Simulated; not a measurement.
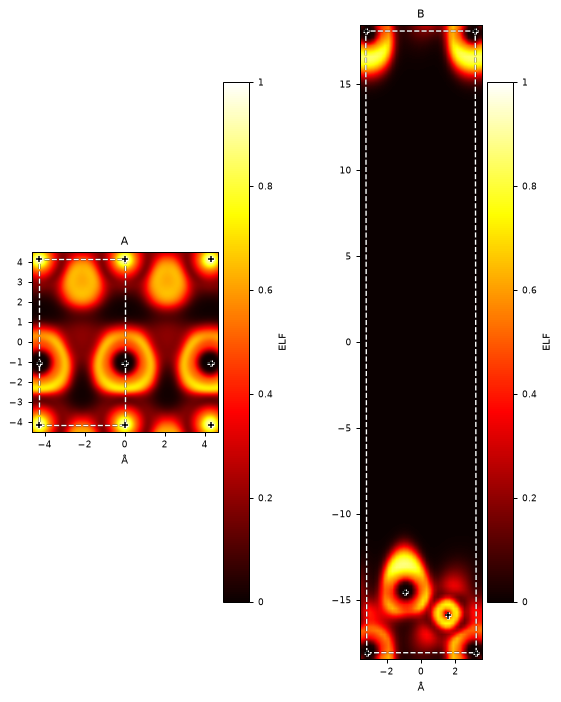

The ELF of 2 systems, each on a plane through atoms (crosses mark nuclei in the plane).

The calculation used an electronic-structure code, DFT PBE, scalar-relativistic, plane waves, PAW.

System 1: Te2Mo, the (010) plane of the conventional cell. Space group P2₁/m; a cell that goes back to a database of computed crystals (as listed there, or changed since), not necessarily the ambient phase; computed without spin polarisation.

```
Te Mo
1.0
     6.36788    0.00000    0.00266
     0.00000    3.46759    0.00000
    -0.07070    0.00000   36.17176
Te Mo
4 2
Direct
  0.07758 0.75000 0.44280
  0.92242 0.25000 0.55720
  0.56971 0.25000 0.45911
  0.43029 0.75000 0.54089
  0.81932 0.75000 0.50270
  0.18068 0.25000 0.49730
```

System 2: CdTe, the (100) plane of the standardised cell. Space group Cmc2₁; a structure from a database of computed crystals, not necessarily the ambient phase; changed on purpose from its base cell (strain -0.080 along x and y, +0.080 along z, atoms carried along); not relaxed (largest force 0.9 eV/Å); computed pressure about 6 GPa in this cell.

```
Cd Te
1.0
     4.30239    0.00000    0.00000
    -2.15120    3.72292    0.00000
     0.00000    0.00000    8.27994
Cd Te
2 2
Direct
  0.66741 0.33259 0.50024
  0.33483 0.66741 0.00024
  0.33402 0.66580 0.37476
  0.66822 0.33420 0.87476
```

### Match each panel to its system.

Panel A is system 2, CdTe: the plane holds Cd and Te. Cd–Te (3.10 Å): the ELF peaks at about 0.70 between the atoms. Panel B is system 1, Te2Mo: the plane holds Te and Mo. Te–Mo (2.72 Å): the ELF is about 0.45 at the midpoint.

Wall time of the runs: PBE single point (4 atoms), 19 s on 2 threads of Intel Xeon at 2.7 GHz; PBE cell relaxation (6 atoms), 3.6 min on 2 threads of Arm Neoverse V1. Launch command: `dft run input.yaml --threads 2 --pin off --max-ram 5120MiB --backend cpu --events-out ev --progress --plain --runs-dir out`. This isn't a like-for-like benchmark. The hosts were shared with other jobs. The program was a development build.
